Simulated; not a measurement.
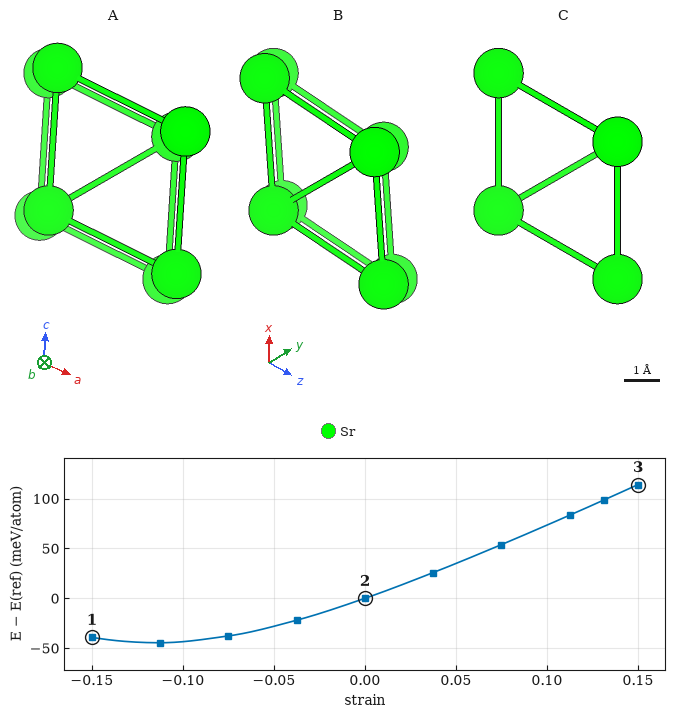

A scan of solid Sr (Im-3m): the cell is strained along y alone, with the atoms kept at their fractional coordinates. x, y and z are the Cartesian axes of the input. The frames are shuffled; the numbered points of the plot belong to them. Style: ball-and-stick. Shown: the cell of the calculation, along the b axis.

Theory: DFT LDA, scalar-relativistic, plane waves, PAW. Set-up: plane-wave cutoff 420 eV; k-point mesh 14 × 14 × 14; occupations gaussian; smearing width 0.15 eV; no spin polarisation. Energies (free energies at the smearing named) are counted from the cell as listed in its source, which wasn't relaxed.

Which frame belongs to which numbered point?

Point 1 is frame B (the strain −0.15, −39.1 meV/atom); 2 is frame C (the strain 0.00, 0.0 meV/atom); 3 is frame A (the strain 0.15, 114.1 meV/atom). The lowest computed point lies at the strain −0.1125 (−44.5 meV/atom). At the ends of the scan the energy is −39.1 meV/atom (−0.15) and 114.1 meV/atom (0.15). The unrelaxed reference is under a pressure of −1.8 GPa, which tilts the curve. The distortion takes the space group from Im-3m to I4/mmm. At the strain −0.15 the cell of the drawing goes a 4.200 → 4.001 Å, b 4.200 → 4.001 Å, c 4.200 → 4.001 Å, α 109.5° → 105.4°, β 109.5° → 118.0°, γ 109.5° → 105.4°.

Timing: 10 of the runs behind this (LDA single point) needed 1.6 to 4.8 s of wall time each (median 3.7 s), on one thread (processor not recorded). The program was a development build.
